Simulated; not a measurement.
Take the following structure.

```
Ni S
1.0
     9.57520    0.00000    0.00000
    -4.78760    8.29236    0.00000
     0.00000    0.00000    3.14193
Ni S
9 9
Direct
  0.50946 0.75473 0.15062
  0.91194 0.82387 0.48395
  0.24527 0.75473 0.15062
  0.17613 0.08806 0.48395
  0.57860 0.15721 0.81728
  0.91194 0.08806 0.48395
  0.84279 0.42140 0.81728
  0.24527 0.49054 0.15062
  0.57860 0.42140 0.81728
  0.77581 0.88790 0.00786
  0.77876 0.55752 0.34119
  0.11210 0.88790 0.00786
  0.44248 0.22124 0.34119
  0.44543 0.89086 0.67453
  0.77876 0.22124 0.34119
  0.10914 0.55457 0.67453
  0.11210 0.22419 0.00786
  0.44543 0.55457 0.67453
```

Before looking at a picture, describe the arrangement of atoms.

Answer. It has the composition NiS. The atoms follow space group R3m (No. 160); the Bravais lattice is rhombohedral (trigonal R). The cell has 18 atoms, namely 9 Ni, 9 S. Ni is coordinated by five S at 2.25 to 2.36 Å. S is coordinated by five Ni at 2.25 to 2.36 Å. Some metal-metal contacts may not be counted. The bonds build a three-dimensional framework.

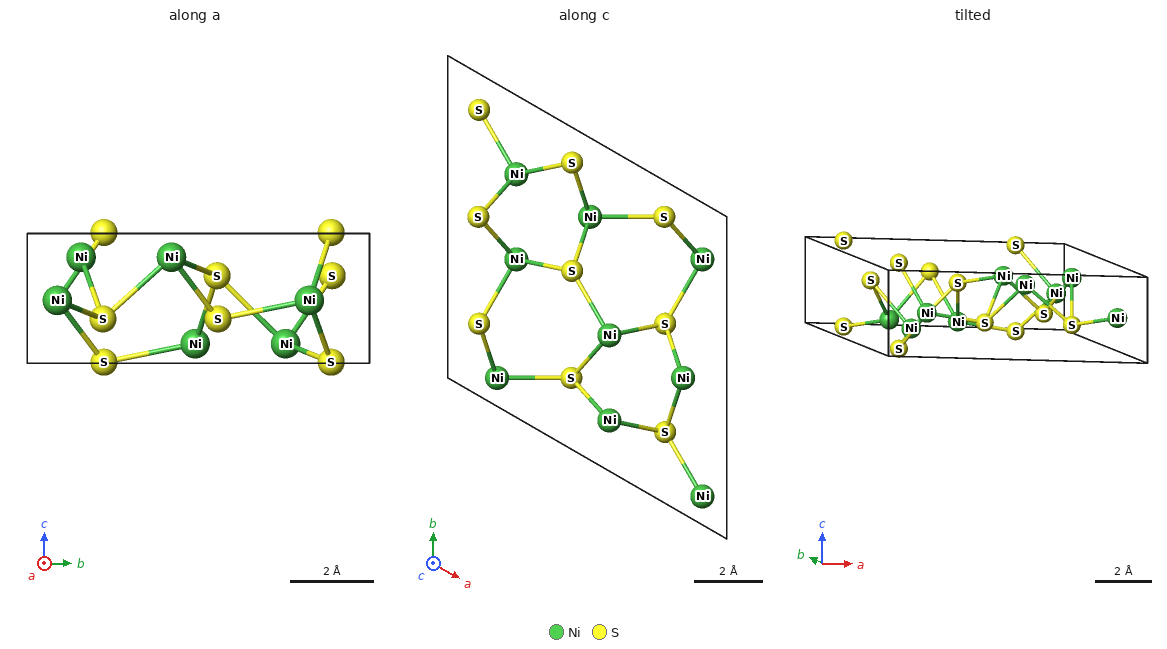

A ball-and-stick picture of a crystal structure, seen along the a axis, along the c axis and slightly off an axis. The parallelepiped is the conventional unit cell.

The cell started as a structure listed in the Materials Project. The final geometry of a relaxation with DFT PBE, scalar-relativistic, plane waves, PAW is shown.

A run of the PBE cell relaxation behind this (6 atoms in its input) needed 9.4 min of wall time on one thread of Intel Xeon Platinum 8175M (Skylake/Cascade Lake), with a peak memory of 0.89 GiB. Launch command: `dft run input.yaml --threads 1 --pin off --max-ram 2560MiB --backend cpu --events-out ev --progress --plain --runs-dir out`. The host was shared, and the program was a development build.
